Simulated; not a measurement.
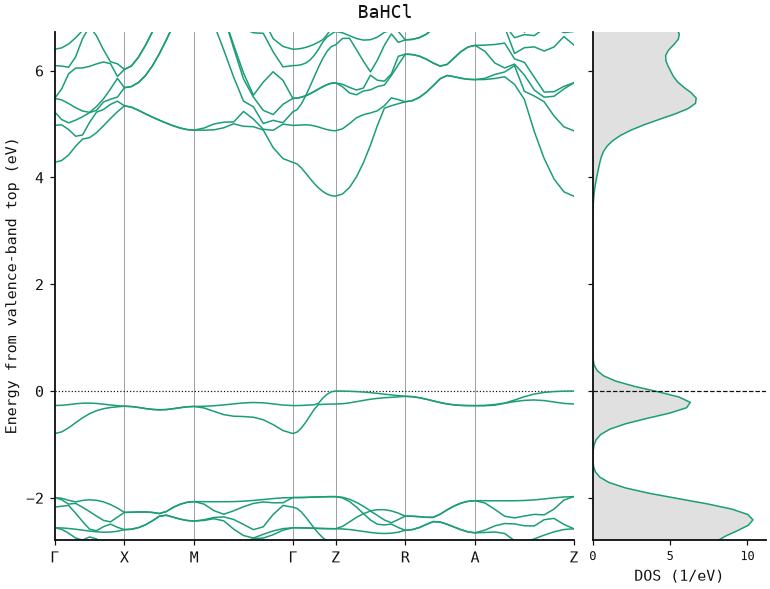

Band structure and density of states of BaHCl, space group P4/nmm (No. 129), 6 atoms in the cell (a = 4.408 Å, c = 7.202 Å (tetragonal axes)). Method: r2SCAN, all-electron LAPW, no spin polarisation, no spin-orbit coupling, 6×6×4 k mesh. Energies are counted from the top of the valence band. The path runs straight from each named point to the next. The DOS curve is built from the levels of the k mesh with Gaussians 0.55 eV wide, which also blur the band edges; ripples of that width can come from the mesh.

A wide-gap semiconductor or insulator. The gap along this path is 3.65 eV and direct: both edges lie at Z. At R the top valence band lies only 0.10 eV lower. The top valence level at Z is a single band, not degenerate (spin aside). The top valence band spans 0.4 eV and the lowest conduction band 2.3 eV. The direct gaps are 6.11 eV at A, 5.52 eV at R and 4.55 eV at Γ.

LDA, GGA and most meta-GGA functionals understate gaps.

Time and hardware: the r2SCAN band structure behind this (6 atoms in its input) took 24 s of wall time on 4 threads of Intel Xeon at 2.5 GHz (Skylake/Cascade Lake), with a peak memory of 0.57 GiB. The host was shared, and the program was a development build.
